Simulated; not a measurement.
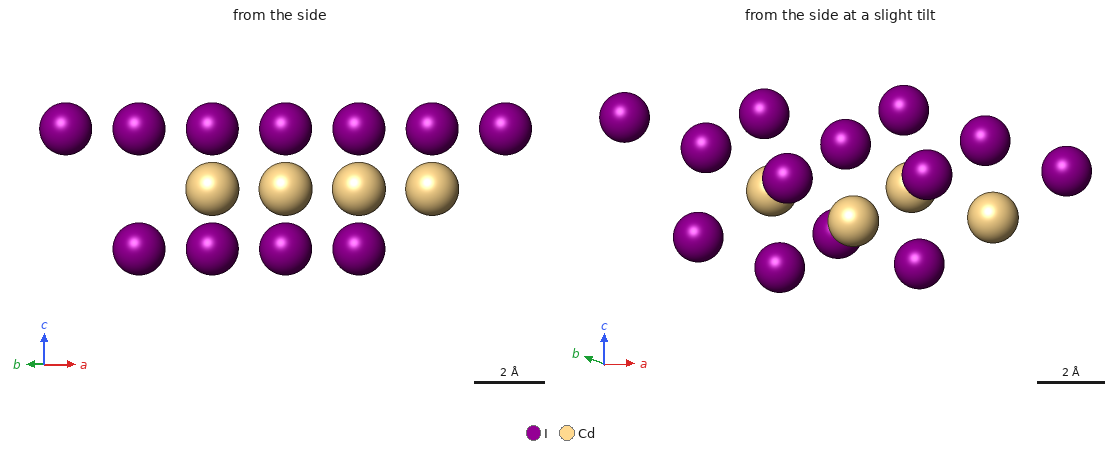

A spheres-only picture of a periodic sheet, seen from the side and from the side at a slight tilt. The surface normal points up in side views; the vacuum is left out. 2×2 cells are drawn in the plane, with atoms at the edges repeated.

The cell holds 1 Cd, 2 I. The slab was cut from bulk CdI2 (P3m1).

Q: With which atoms do the two faces end?

A: The top face ends in I, the bottom face in I. The two faces are alike.

Q: What is the thickness of the slab?

A: About 3.5 Å from the lowest to the highest atom.

Q: Go down through the slab and list the planes.

A: Three planes: I / Cd / I.

The calculation used DFT PBE+D3(BJ), scalar-relativistic, plane waves, PAW, with a kinetic-energy cutoff of 420 eV, a 9×9×1 mesh of k-points, Gaussian smearing of 0.02 eV, no spin polarisation.

Q: How far below the vacuum level of the top face are the band edges?

A: The valence edge lies 6.28 eV below it (ionisation potential) and the conduction edge 3.78 eV (electron affinity). These are Kohn-Sham band edges, only estimates of the true removal and addition energies, and on cut faces they can belong to dangling-bond states in place of the bulk bands.

The cell started as a structure based on an entry of the Materials Project, from which a slab or single sheet was cut. This is the structure after a relaxation with DFT PBE+D3(BJ), scalar-relativistic, plane waves, PAW.

The PBE+D3(BJ) cell relaxation behind this (3 atoms in its input) took 2.4 min on one thread of Arm Neoverse N1. The command was `dft run input.yaml --threads 1 --pin off --max-ram 3072MiB --backend cpu --events-out ev --progress --plain --runs-dir out`. The host was shared with other jobs. The program was a development build.
